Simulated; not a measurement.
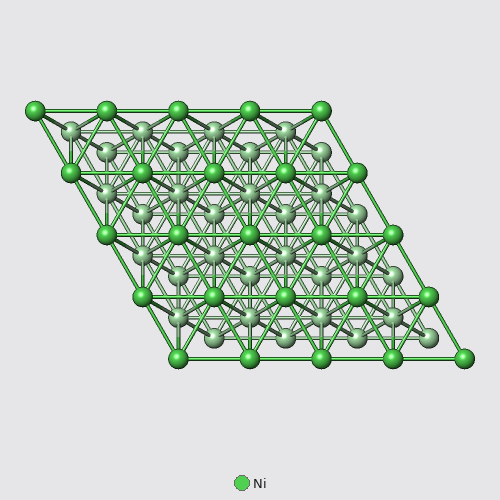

The system is N on a Ni(111) slab cut from the Fm-3m phase, its upper half relaxed before the scan (12 atoms of substrate and one adsorbate in a 2 × 2 cell); the picture shows it without the atoms that are moved over the map. 
- N is moved over the surface cell; relaxed at each place: the height of the adsorbate's atoms; substrate rigid; the origin of the map has the adsorbate above Ni9.
- Places are given modulo a cell vector. The map is drawn in real space over the plane of the surface.
- The scan uses a 6 × 6 grid; 10 points were computed and 26 follow by symmetry.
- Places are given in fractions of the 1 × 1 surface cell.
- All energies are given in eV relative to the lowest grid point.
- Energies and slopes of some neighbouring points disagree (a jump in structure or state, or too coarse a mesh). The magnetic moment jumps between some neighbouring points. The electronic state followed may not be the lowest one.
- All numbers below come from an electronic-structure code, DFT PBE, scalar-relativistic, plane waves, PAW. Settings: cutoff 420 eV, k-mesh 6×6×1, gaussian smearing 0.1 eV, spin-polarised.

Range: position of N13 along the first surface vector from 0.000 to 0.833; position of N13 along the second surface vector from 0.000 to 0.833.

### What will the energy surface look like?

The lowest grid point is at a threefold hollow over a second-layer Ni atom, (2/6, 4/6) of the cell vectors. The highest grid point, the top site over a surface Ni atom, (0/6, 0/6) of the cell vectors, lies 2.43 eV above the lowest. At the lowest point the adsorbate has 3 Ni at 1.75 Å as nearest neighbours, at the highest 1 Ni at 1.61 Å. Its relaxed height above the top atom is 1.01 Å at the lowest and 1.61 Å at the highest point.

| second ↓, first → | 0/6 | 1/6 | 2/6 | 3/6 | 4/6 | 5/6 |
| --- | --- | --- | --- | --- | --- | --- |
| 5/6 | 2.24 | 1.81 | 0.75 | 0.75 | 1.81 | 2.24 |
| 4/6 | 1.55 | 0.75 | 0.00 | 0.75 | 1.55 | 1.79 |
| 3/6 | 0.65 | 0.75 | 0.75 | 0.65 | 0.75 | 0.75 |
| 2/6 | 1.55 | 1.81 | 1.55 | 0.75 | 0.03 | 0.75 |
| 1/6 | 2.24 | 2.24 | 1.79 | 0.75 | 0.75 | 1.79 |
| 0/6 | 2.43 | 2.24 | 1.55 | 0.65 | 1.55 | 2.24 |

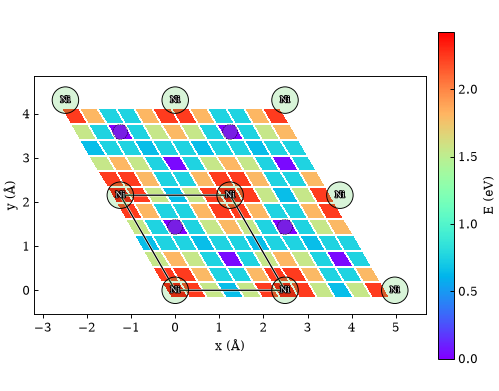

In the figure: one coloured cell a grid point, labelled circles for the atoms of the top layer and small ones for the second layer, the outline of one cell of the 2 × 2 shown.

Each point was launched as `dft run input.yaml --threads 8 --pin off --max-ram 22528MiB --backend cpu --events-out ev --progress --plain --runs-dir out`. Time for the 10 points that were run: 43 min on 8 threads of Arm Neoverse N1, on a shared host.

PAW datasets: the set soft_1.
